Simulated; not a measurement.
Consider CoPtO₂.

```cif
data_structure
_symmetry_space_group_name_H-M 'P 1'
_symmetry_Int_Tables_number 1
_cell_length_a 2.7836
_cell_length_b 2.7836
_cell_length_c 17.5494
_cell_angle_alpha 90.000
_cell_angle_beta 90.000
_cell_angle_gamma 120.000
_cell_volume 117.77
loop_
_atom_site_label
_atom_site_type_symbol
_atom_site_fract_x
_atom_site_fract_y
_atom_site_fract_z
_atom_site_occupancy
Co1 Co 0.33333 0.66667 0.16667 1
Co2 Co 0.00000 0.00000 0.50000 1
Co3 Co 0.66667 0.33333 0.83333 1
Pt1 Pt 0.00000 0.00000 0.00000 1
Pt2 Pt 0.66667 0.33333 0.33333 1
Pt3 Pt 0.33333 0.66667 0.66667 1
O1 O 0.66667 0.33333 0.22103 1
O2 O 0.33333 0.66667 0.55437 1
O3 O 0.00000 0.00000 0.88770 1
O4 O 0.00000 0.00000 0.11230 1
O5 O 0.66667 0.33333 0.44563 1
O6 O 0.33333 0.66667 0.77897 1
```

Space group R-3m; a cell that goes back to a database of computed crystals (as listed there, or changed since), not necessarily the ambient phase; computed without spin polarisation.

Method: DFT LDA, scalar-relativistic, plane waves, PAW.

What will maps of the valence pseudo-density and electron localisation function show?

Answer. Pt–O (1.97 Å): the density is about 0.95 e/Å³ at the midpoint; the ELF peaks at about 0.85 in the valence shell of O, 0.6 Å from its nucleus, and is about 0.20 at the midpoint.

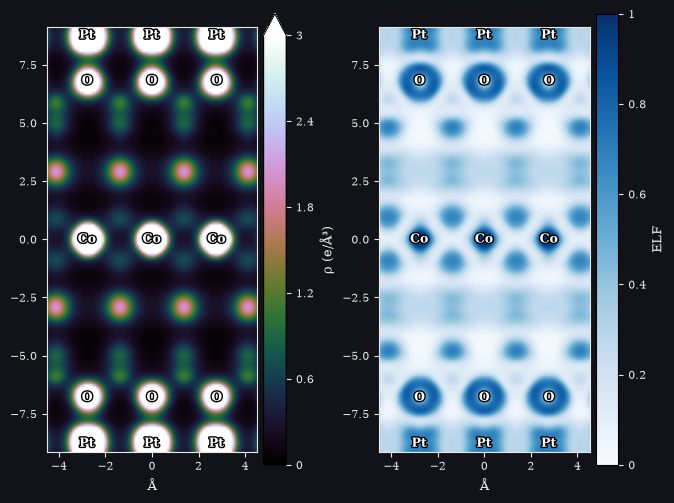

Computed valence pseudo-density and electron localisation function on the (100) plane of the conventional cell, in this order. Atoms just off the plane (Co, 0.8 Å away, Pt, 0.8 Å away and O, 0.8 Å away) can leave unmarked features too.

Run time: the LDA cell relaxation behind this (4 atoms in its input) needed 8.4 min on one thread of Intel Xeon at 2.5 GHz (Skylake/Cascade Lake), with a peak memory of 0.8 GiB. Launch command: `dft run input.yaml --threads 1 --pin off --max-ram 2560MiB --backend cpu --events-out ev --progress --plain --runs-dir out`. The host was shared with other jobs. The program was a development build.
